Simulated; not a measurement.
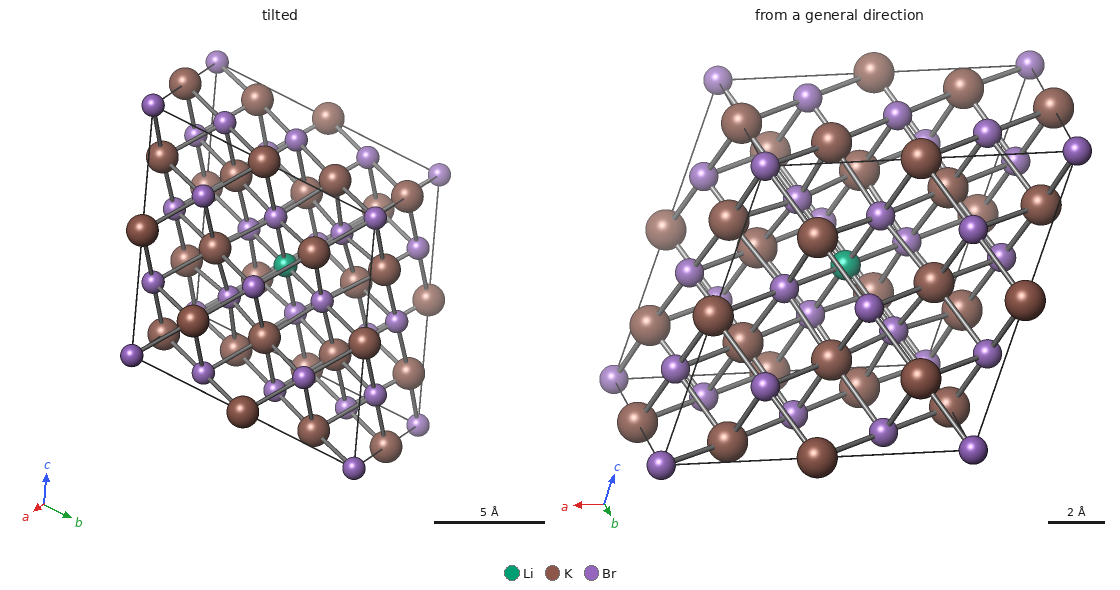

Ball-and-stick drawing of the structure, looking slightly off an axis and from a general direction. The lines enclose the supercell; boundary atoms appear with their images. The host is KBr, in a cell of 32 sites, and the cell is neutral.

What defect is present?

Lithium on a potassium site (a substitutional impurity). It is bonded to six Br in an octahedral arrangement at about 3.1 Å.

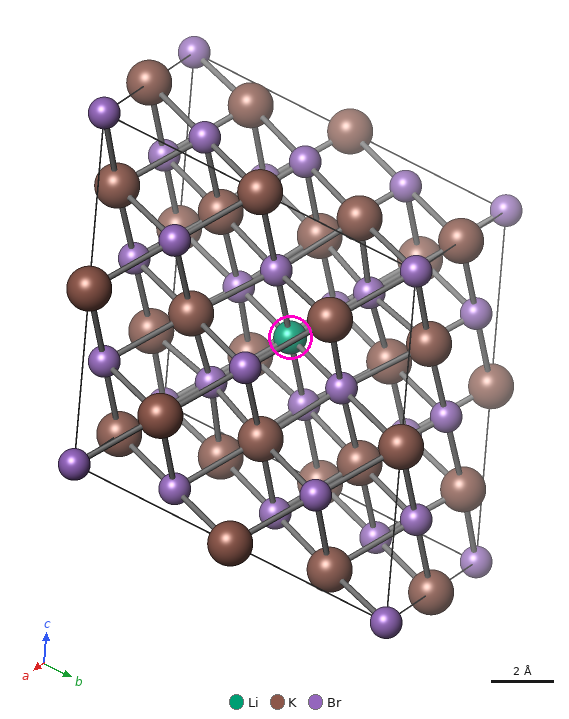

The same cell with a ring at the defect's site.

The atoms were relaxed in the host's cell with the program, DFT PBE, scalar-relativistic, plane waves, PAW.

The PBE relaxation behind this (32 atoms in its input) took 33 s (wall time) on 4 threads of Arm Neoverse V2, with a peak memory of 2.2 GiB. The machine was shared with other jobs. The program was a development build.
